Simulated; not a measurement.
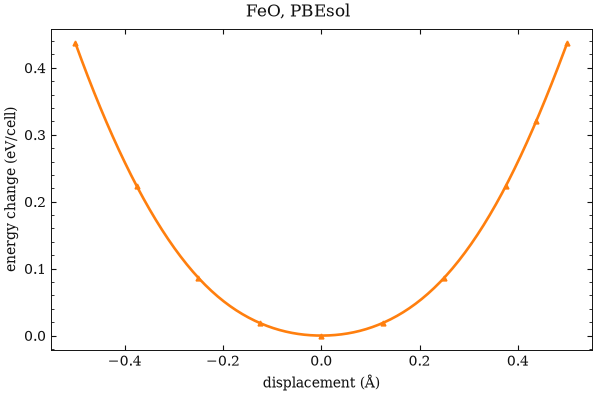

The plot gives the computed energy change against displacement for FeO, space group Fm-3m (No. 225).

The given structure:
```
CELL_PARAMETERS angstrom
0.00000 2.15540 2.15540
2.15540 0.00000 2.15540
2.15540 2.15540 0.00000
ATOMIC_POSITIONS crystal
Fe 0.00000 0.00000 0.00000
O 0.50000 0.50000 0.50000
```

Calculation: all atoms of one element of a crystal moved along a line, all else fixed, by plane-wave density functional theory with PAW datasets, free energies less that of the undisturbed cell; scalar-relativistic. Level: PBEsol, collinear spin.

| setting | value |
| --- | --- |
| wave cutoff | 420 eV |
| k mesh | 20×20×20 |
| occupations | Gaussian |
| smearing width | 0.15 eV |
| k shift | (0, 0, 0) (mesh steps) |
| start | as given |
| moved element | O |
| direction | (0.7071, 0.7071, 0) (Cartesian unit vector) |

The points at displacement −0.375, −0.125, 0.25 and 0.5 follow from computed ones by symmetry.

Is the given structure stable along this path?

Yes: the energy rises on both sides of the starting structure, which is therefore a minimum along this path.

What does the calculation give for the harmonic force constant k (E = k x²/2 near the start)?

2.3 eV/Å².

Limits of the calculation: reference crystal is not relaxed; state may not be the lowest.

Timing: 6 of the runs behind this (PBEsol single point; inputs of 2 atoms) needed 19 s to 2.8 min of wall time each (median 2.7 min), on one thread of Arm Neoverse V1. Launch command: `dft run input.yaml --threads 1 --pin off --max-ram 2560MiB --backend cpu --events-out ev --progress --plain --runs-dir out`. The hosts were shared, so the times are rough. The program was a development build.
